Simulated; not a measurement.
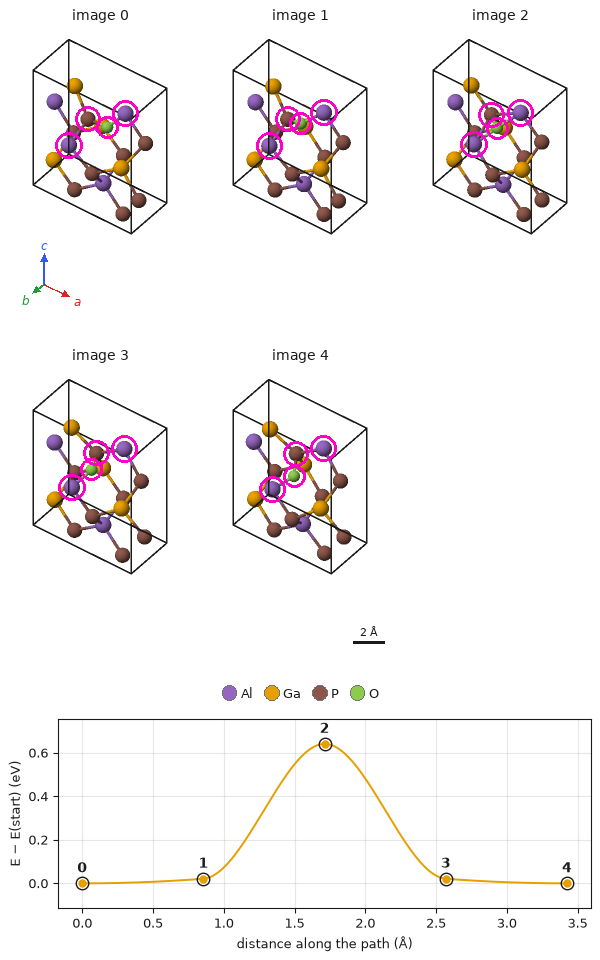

A search for the minimum-energy path of a defect cell of composition Al₄Ga₄P₈O (17 atoms in the cell) by the nudged elastic band. Images are numbered from 0 (start) to 4 (end). The picture is a ball-and-stick view of the simulation cell (origin moved), seen from a free direction. The atoms that move most are ringed. Bonds to atoms that aren't drawn are left out.

All numbers below come from DFT PBE, scalar-relativistic, plane waves, PAW.

The input:
```yaml
crystal:
  lattice:
    - [3.896075142, -3.896075142, 5.5019999428]
    - [-3.896075142, -3.896075142, -5.5019999428]
    - [3.896075142, 3.896075142, -5.5019999428]
  atoms:
    - { symbol: Al, position: [0.503248788, -0.0051601109, 0.0007898247] }
    - { symbol: Al, position: [0.0001588601, -0.0025258454, 0.5017291552] }
    - { symbol: Al, position: [0.0441355299, 0.4955204465, -0.0080242867] }
    - { symbol: Al, position: [0.471183178, 0.5054932421, 0.4752764508] }
    - { symbol: Ga, position: [0.5240029601, 0.4838221827, 0.0089701331] }
    - { symbol: Ga, position: [0.0036453234, 0.4995247431, 0.5012693328] }
    - { symbol: Ga, position: [-0.0075388634, 0.0131059045, 0.0015921975] }
    - { symbol: Ga, position: [0.4998411399, 0.0081412149, 0.4939778855] }
    - { symbol: P, position: [0.7534999815, 0.1248969797, 0.3743380089] }
    - { symbol: P, position: [0.2452310403, 0.1109264303, 0.8767740291] }
    - { symbol: P, position: [0.2299148612, 0.6328481052, 0.3515337713] }
    - { symbol: P, position: [0.7170382076, 0.6456049791, 0.8445887178] }
    - { symbol: P, position: [0.7455122319, 0.1347843664, 0.8695983355] }
    - { symbol: P, position: [0.2480632413, 0.1328263709, 0.3756619911] }
    - { symbol: P, position: [0.2947943194, 0.6243960073, 0.8731395188] }
    - { symbol: P, position: [0.7511703067, 0.6226839041, 0.3801578029] }
    - { symbol: O, position: [0.8968175805, 0.6012781485, 0.8393674769] }
basis:
  ecutwfc: 420
  xc_grid: 2
kpoints:
  mp_grid: { grid: [3, 3, 3], shift: [0.0, 0.0, 0.0] }
hamiltonian:
  xc: pbe
scf:
  occupations: { method: gaussian, width: 0.02 }
output:
  forces: true
neb:
  images: 3
  f_tol: 0.05
  max_iterations: 70
  order_check: false
  final_atoms:
    - { symbol: Al, position: [0.4957449994, -0.0025258454, -0.0026847055] }
    - { symbol: Al, position: [-0.0059499356, -0.0051601109, 0.491591101] }
    - { symbol: Al, position: [0.0302167912, 0.5054932421, 0.034310064] }
    - { symbol: Al, position: [0.5035447332, 0.4955204465, 0.4513849166] }
    - { symbol: Ga, position: [0.4748520496, 0.4838221827, -0.0401807774] }
    - { symbol: Ga, position: [-0.0017445896, 0.4995247431, 0.4958794197] }
    - { symbol: Ga, position: [0.011513707, 0.0131059045, 0.0206447679] }
    - { symbol: Ga, position: [0.5141633294, 0.0081412149, 0.508300075] }
    - { symbol: P, position: [0.7505589708, 0.1248969797, 0.3713969982] }
    - { symbol: P, position: [0.2341524011, 0.1109264303, 0.86569539] }
    - { symbol: P, position: [0.2813143339, 0.6328481052, 0.4029332441] }
    - { symbol: P, position: [0.8010162613, 0.6456049791, 0.9285667715] }
    - { symbol: P, position: [0.7571643798, 0.1328263709, 0.8847631297] }
    - { symbol: P, position: [0.2651860309, 0.1347843664, 0.3892721345] }
    - { symbol: P, position: [0.2425261012, 0.6226839041, 0.8715135974] }
    - { symbol: P, position: [0.7512564885, 0.6243960073, 0.3296016878] }
    - { symbol: O, position: [0.7619106716, 0.6012781485, 0.704460568] }
```

Command:
```bash
dft run input.yaml --threads 4 --pin off --max-ram 8192MiB --backend cpu --events-out ev --progress --plain --runs-dir out
```

### Read off the barrier and say what moves.

The two ends have the same energy, and the highest point, image 2, lies 0.64 eV above the start. The O atom travels furthest, 1.05 Å from end to end, along [−1 0 −1], on a path that bends up to 0.63 Å away from the straight line. It doesn't move alone: P (0.65 Å) moves with it. The band is converged.

Limits of the set-up: the periodic images lie only 7.8 Å apart, so the values are limited by the cell's size.

Time and hardware: a run of the PBE path search behind this (17 atoms in its input) took 7.3 min (wall time) on 4 threads of AMD EPYC 7R43 (Zen 3), with a peak memory of 2 GiB. The host was shared, and the program was a development build.
